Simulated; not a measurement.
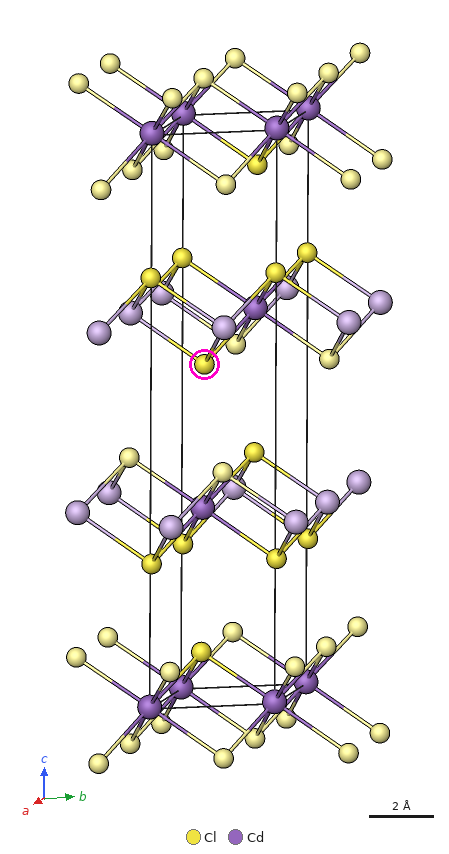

Ball-and-stick representation of a periodic structure, projected slightly off an axis. One drawn cell (a repeat of the simulation cell) is framed, with atoms on its boundary repeated. The first bonded neighbours in the surrounding cells are also shown, in fainter colours.

Cell: a = 4.012 Å, b = 4.076 Å, c = 18.200 Å, α = 89.73°, β = 90.94°, γ = 120.09°.

> What is the chemical formula?

CdCl₂. The cell holds 3 Cd, 6 Cl, counting shared atoms by their share.

> Identify the circled atom and its coordination.

It is a chlorine atom, bonded to three Cd in a trigonal pyramidal arrangement at about 2.8 Å.

> What is the coordination of Cd?

Six Cl in an octahedral arrangement at about 2.7 to 2.8 Å.

> How do the bonded atoms link up through the crystal?

The contacts within bonding distance build CdCl2 layers parallel to (001).

> What pseudo-symmetry does the cell have?

It is a distorted form of a rhombohedral (trigonal R) structure, space group R-3m (No. 166) within 0.25 Å: cadmium chloride (CdCl₂) type.

It goes back to a structure as deposited in the Crystallography Open Database. The cell was then strained or its atoms displaced on purpose. The program was used for an electronic-structure calculation on it.

At this level of theory the cell isn't at rest (forces up to 0.7 eV/Å), so its distances can differ from those at equilibrium, the more so the softer the solid.

Time and hardware: the PBE single point behind this (3 atoms in its input) took 25 s of wall time on one thread (processor not recorded). Command: `dft run input.yaml --threads 1 --pin off --max-ram 1331MiB --backend cpu --events-out ev --progress --plain --runs-dir out`. The program was a development build.
